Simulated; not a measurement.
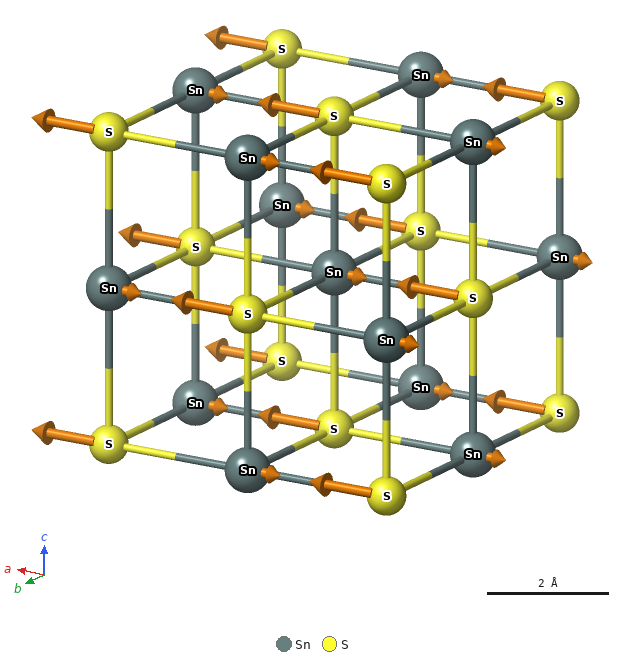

The lowest optical mode of a crystal of SnS relaxed at 16 GPa, space group Fm-3m (No. 225), at the zone centre. The orange arrows are the displacements of the atoms (eigenvector over the root of the mass), of arbitrary overall length and sign. The picture is a ball-and-stick view of the conventional cell (4 times the calculation's cell), seen from a free direction. Lengths and directions refer to the drawn axes.

Theory: DFT PBE+D3(BJ), scalar-relativistic, plane waves, PAW.

The input:
```yaml
crystal:
  lattice:
    - [0.0, 2.7093860221, 2.7093860221]
    - [2.7093860221, 0.0, 2.7093860221]
    - [2.7093860221, 2.7093860221, 0.0]
  atoms:
    - { symbol: Sn, position: [0.5, 0.5, 0.5] }
    - { symbol: S, position: [0.0, 0.0, 0.0] }
basis:
  ecutwfc: 420
kpoints:
  mp_grid: { grid: [12, 12, 12] }
hamiltonian:
  xc: pbe
  dispersion: d3bj
scf:
  occupations: { method: fixed }
output:
  eigenvalues: true
phonons:
  method: dfpt
  eigenvectors: true
```

Launched with:
```bash
dft run input.yaml --threads 1 --pin off --max-ram 3072MiB --backend cpu --events-out ev --progress --plain --runs-dir out
```

Frequencies are those without the non-analytic (LO–TO) term.

Is this crystal at a minimum with respect to the drawn distortion?

Answer. Yes: this softest mode has a real frequency, and so have all others here. That speaks for this wave vector alone: the rest of the zone isn't judged here. This is the T₁u mode (triply degenerate; one member of the set is drawn) at 167 cm⁻¹, the only optical level, infrared-active by symmetry. The S sublattice moves against the Sn sublattice, along a; it stretches short S–Sn bonds (2.71 Å); the kinetic energy is shared as S 79 %, Sn 21 %.

The PBE+D3(BJ) phonon run behind this took 47 s of wall time on one thread of Intel Xeon at 2.5 GHz (Skylake/Cascade Lake), with a peak memory of 0.6 GiB. The host was shared, so the time is rough. The program was a development build.
